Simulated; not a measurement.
# Single-point calculation, with input and output: SnSe

The run: single-point calculation of SnSe (Fm-3m, 2 atoms in the cell). Method and program: DFT PBE, scalar-relativistic, plane waves, PAW, no spin polarisation.

The structure derives from an entry of the Crystallography Open Database. Figures and captions count atoms from 1; the log counts them from 0 in places.

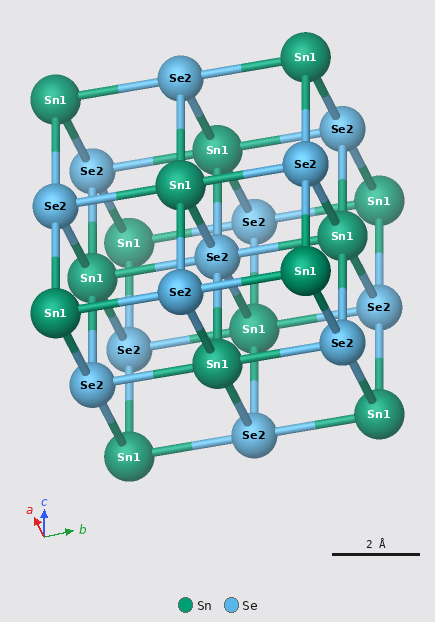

Fig. 1: The structure (ball-and-stick view of the cell 4 times as large as that of the calculation, set on its symmetry axes, seen at an oblique angle; atoms are numbered from 1 in the order of the input).

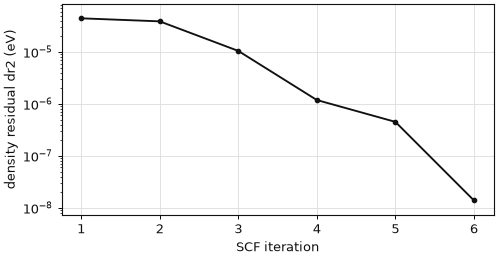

Fig. 2: Convergence of the self-consistent field: density residual dr2 against the SCF iteration. The residual falls at every step.

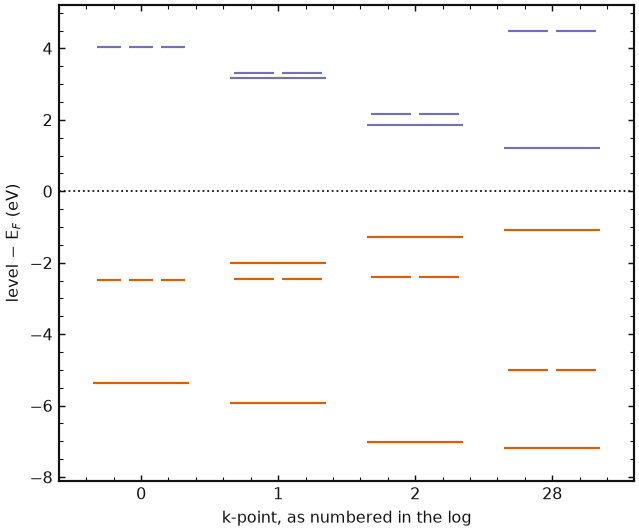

Fig. 3: Kohn–Sham levels near the Fermi level (dotted) at the few k-points that the log prints; levels within 0.02 eV of each other stand side by side. Among these points the highest filled and lowest empty levels are 2.30 eV apart; the gap on the full mesh, 0.58 eV, has an edge at a point that isn't printed.

The input and output of the run follow.

## Input
```yaml
crystal:
  lattice:
    - [0.0, 3.01, 3.01]
    - [3.01, 0.0, 3.01]
    - [3.01, 3.01, 0.0]
  atoms:
    - { symbol: Sn, position: [0.0, 0.0, 0.0] }
    - { symbol: Se, position: [0.5, 0.5, 0.5] }
basis:
  ecutwfc: 420
  fft_grid_basis: typed
kpoints:
  mp_grid: { grid: [8, 8, 8] }
hamiltonian:
  xc: pbe
  pseudopotentials: { kind: paw }
scf:
  occupations: { method: gaussian, width: 0.05 }
output:
  forces: true
  stress: true
  eigenvalues: true
  bader: true
  write_density: true
  volumetric_format: npy
  elf: true
```

Run as:
```bash
dft run input.yaml --threads 1 --pin off --max-ram 2560MiB --backend cpu --events-out ev --progress --plain --runs-dir out
```

## Log
```
Engine: dft, aarch64-unknown-linux-gnu
Pseudopotentials: kind: paw
Pseudopotential: Sn, paw, valence charge 14, recommended cutoff 420 eV (normal), Sn.paw
Pseudopotential: Se, paw, valence charge 16, recommended cutoff 420 eV (normal), Se.paw
Functional definition: PBE
  parameter kappa = 0.804
  parameter beta = 0.06672455060314922
  exchange = pbe_x(kappa = kappa, mu = beta*pi^2/3)
  correlation = pbe_c(beta = beta)
Crystal: 2 atoms, lattice volume = 54.542 Å³
Basis set: ecut = 420 eV, 1067 PW (Γ), exchange–correlation on 60×60×60 points (8 copies of the dense FFT grid, shifted against one another)
Bands: 19, of which v1, the nominal top of the filled ones, is band 15 counted from 1 (14 counted from 0)
Symmetry: 48 space group operations
Space group: Fm-3m (ITA 225), of the structure as read, at distance tolerance 3.8e-5 Å
k-points: 29 of 512
Non-local potential: Sn, projectors of the file, l = 0: 2, l = 1: 2, l = 2: 2, l = 3: 2
Non-local potential: Se, projectors of the file, l = 0: 2, l = 1: 2, l = 2: 3, l = 3: 1
PAW form: soft (Blöchl's): semilocal exchange-correlation on the pseudo side does not see the compensation charge
PAW one-centre angular grid: Sn, 590 points (default); XC on 64 Gauss nodes
PAW one-centre angular grid: Se, 590 points (default); XC on 64 Gauss nodes
Initial density: superposition of atomic densities (neutral atoms: chi_scale 0, normalization atom), corrected by the library's trained network
Initial wavefunctions: pseudopotential atomic-orbital guess
Functional: x = pbe(κ = 0.804, μ = 0.2195149727645171), c = pbe(β = 0.06672455060314922)
SCF iter   1: F=—  HF=-11494.162270 eV  |F-HF|=—  |Δ(HF+E_count)|=         —  Δρ=4.32e-4  dr2=4.45e-5  ethr=1.77e-3  ⟨swp⟩=5.9  Hψ=2651  notcnv=0
preconditioner: auto → none  [insulator: Δε(μ)=0.582 eV  Ē_g=17.403 eV  σ=0.050 eV  W_gap=1.00  n_scr=14 (ndim 8)  ℏωp=22.5 eV  f_vac=0.016  D(μ)=0.00/eV (n_scr^D=0)  ε∞_Penn≈2.7]
SCF iter   2: F=—  HF=-11494.161407 eV  |F-HF|=—  |Δ(HF+E_count)|=   8.63e-4  Δρ=3.38e-4  dr2=3.89e-5  ethr=1.48e-7  ⟨swp⟩=3.0  Hψ=1313  notcnv=0
SCF iter   3: F=—  HF=-11494.161410 eV  |F-HF|=—  |Δ(HF+E_count)|=   3.30e-6  Δρ=1.95e-4  dr2=1.05e-5  ethr=1.30e-7  ⟨swp⟩=2.8  Hψ=1107  notcnv=0
SCF iter   4: F=—  HF=-11494.161430 eV  |F-HF|=—  |Δ(HF+E_count)|=   2.03e-5  Δρ=6.03e-5  dr2=1.19e-6  ethr=3.51e-8  ⟨swp⟩=2.0  Hψ=986  notcnv=0
SCF iter   5: F=—  HF=-11494.161433 eV  |F-HF|=—  |Δ(HF+E_count)|=   2.47e-6  Δρ=3.00e-5  dr2=4.52e-7  ethr=3.96e-9  ⟨swp⟩=2.1  Hψ=726  notcnv=0
SCF iter   6: F=-11494.161432 eV  HF=-11494.161432 eV  |F-HF|=2.30e-8  |Δ(HF+E_count)|=   3.66e-7  Δρ=5.41e-6  dr2=1.39e-8  ethr=3.33e-10  ⟨swp⟩=3.0  Hψ=2452  notcnv=0
SCF 1 converged in 6 iterations: F = -11494.161432 eV  dr2 = 1.39e-8
  greatest PAW one-centre occupation: 1.000 electrons in one spin orbital (limit 2), on the Se atom at site 1 (counted from 0), in its partial waves of l = 2
SCF converged after 6 iterations
Free energy (F): -11494.161432 eV
Harris-Foulkes:  -11494.161432 eV  (|F-HF|=2.30e-8)
Internal energy: -11494.161432 eV  (E = F + TS)
E sigma→0 (E₀):  -11494.161432 eV
Fermi energy:    9.367256 eV
--- Per-component energies (eV) ---
  E_band       = -476.407407
  E_kinetic    = 303.173957
  E_local      = -3323.931500  (includes V_loc(G=0)·N_el)
  E_nonlocal   = -628.540499
  E_hartree    = 1749.090654
  E_xc         = -487.618664
  E_vxc        = -194.863846  (∫ρ·V_xc dr)
  E_paw        = -6043.948819  (= ΣΔE_a)
  E_vpaw       = -130.418266  (= ΣTr[D̂ρ^β])
  E_aug_tail   = -0.000574  (compensation charges beyond the density's cutoff)
  E_ewald      = -3062.385987
  E_smearing   = -0.000000  (= −TS)
  E_closure    = -0.000000  (closes the sum)
  Σ components = -11494.161432   (vs F -11494.161432, Δ=0.00e0)
--- Forces (eV/Å), atoms counted from 1 ---
  atom   1  Sn    -0.00000000     0.00000000     0.00000000
  atom   2  Se     0.00000000    -0.00000000    -0.00000000
  max |Σ_I F_I| component: 1.15e-30 eV/Å
--- Stress (GPa, compression-positive) ---
        0.925362      -0.000000       0.000000
       -0.000000       0.925362       0.000000
       -0.000000      -0.000000       0.925362
  P = ⅓ Tr σ = 0.9254 GPa (9.254 kbar)
--- Band table (eV; the first three rows and the last of 29) ---
  k-point 0: bands = ["-38.5946", "-38.5946", "-38.5930", "-38.5930", "-38.5930", "-12.5314", "-12.5314", "-12.5314", "-12.5289", "-12.5289", "-4.7901", "4.0112", "6.8887", "6.8887", "6.8887", "13.3975", "13.3975", "13.3975", "14.9510"]
  k-point 1: bands = ["-38.5946", "-38.5946", "-38.5930", "-38.5930", "-38.5930", "-12.5310", "-12.5310", "-12.5310", "-12.5285", "-12.5285", "-4.6811", "3.4314", "6.9083", "6.9083", "7.3474", "12.5267", "12.6688", "12.6688", "14.9349"]
  k-point 2: bands = ["-38.5946", "-38.5946", "-38.5930", "-38.5930", "-38.5930", "-12.5335", "-12.5335", "-12.5301", "-12.5244", "-12.5244", "-4.3877", "2.3511", "6.9745", "6.9745", "8.0955", "11.2316", "11.5215", "11.5215", "15.2365"]
  k-point 28: bands = ["-38.5947", "-38.5946", "-38.5930", "-38.5930", "-38.5929", "-12.5483", "-12.5279", "-12.5261", "-12.5261", "-12.5139", "-3.5556", "2.1728", "4.3776", "4.3776", "8.2699", "10.5740", "13.8467", "13.8467", "16.3049"]
--- Bader charges: 2 sites ---
  site symbol  charge [e]  shift [e]
     0     Sn      0.8612     0.0000
     1     Se     -0.8612     0.0000
  estimated error of the sums over rays = 2.7e-4 e
```

## Results in brief

| quantity | value |
| --- | --- |
| outcome | converged |
| space group (tolerance 0.01 Å) | Fm-3m (225) |
| electrons treated | 30 |
| free energy | −11494.1614 eV |
| Fermi energy | 9.367 eV |
| gap on the k-point mesh | 0.58 eV |
| pressure | 0.93 GPa |
| largest force (length of the vector) | under 0.001 eV/Å |
| hardware | 1 thread of Arm Neoverse N1, 98 GiB of memory available, shared host |
| wall time | 14 s |
| peak memory | 0.33 GiB |
